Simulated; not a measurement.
Structure data:

```yaml
crystal:
  lattice:
    - [2.77608, 0.00000, 0.00000]
    - [-1.38804, 2.40416, 0.00000]
    - [0.00000, 0.00000, 8.18061]
  atoms:
    - { symbol: Al, position: [0.00000, 0.00000, 0.77795] }
    - { symbol: Al, position: [0.00000, 0.00000, 0.22205] }
    - { symbol: O, position: [0.33333, 0.66667, 0.69945] }
    - { symbol: O, position: [0.66667, 0.33333, 0.30055] }
    - { symbol: O, position: [0.00000, 0.00000, 0.00000] }
```

**What would you see if this were drawn?**

The formula is Al₂O₃. The lattice is primitive hexagonal and the space group P-3m1 (No. 164). Cell content 2 Al, 3 O; Z = 1. The coordination shell of Al holds four O in a tetrahedral arrangement at 1.73 to 1.82 Å. O takes two kinds of site: 2d with three Al in a trigonal pyramidal arrangement at 1.73 Å; 1a with two Al in a linear arrangement at 1.82 Å. The contacts within bonding distance build Al2O3 layers parallel to (001).

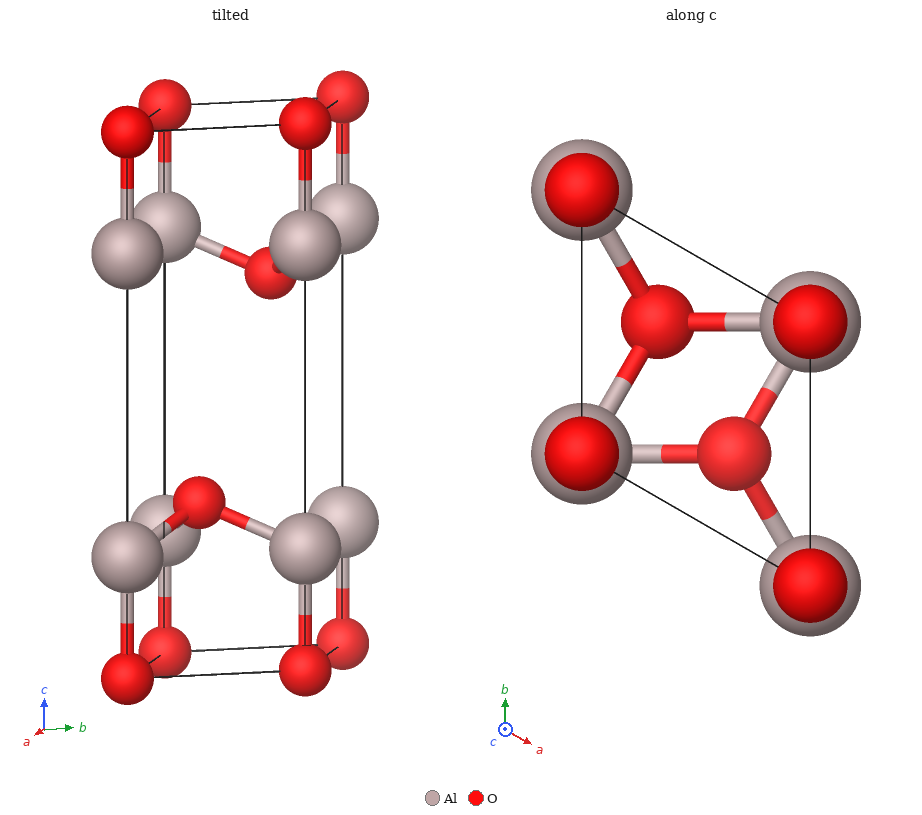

The image is a ball-and-stick drawing of a crystal, viewed slightly off an axis and along the c axis. The frame is the conventional unit cell; atoms at its boundary are shown with their periodic copies. Colours: aluminium light grey, oxygen red.

The starting point was a structure listed in the Materials Project. The cell was then strained or its atoms displaced on purpose. The program was used for an electronic-structure calculation on it.

At this level of theory the run's own cell isn't at rest (compressed, at 13 GPa and forces up to 4.6 eV/Å), so its distances can differ from those at equilibrium, the more so the softer the solid.

Time and hardware: the r2SCAN single point behind this (5 atoms in its input) needed 8.6 s (wall time) on one thread of Intel Xeon at 2.7 GHz, with a peak memory of 0.52 GiB. The command was `dft run input.yaml --threads 1 --pin off --max-ram 2560MiB --backend cpu --events-out ev --progress --plain --runs-dir out`. The host was shared with other jobs. The program was a development build.
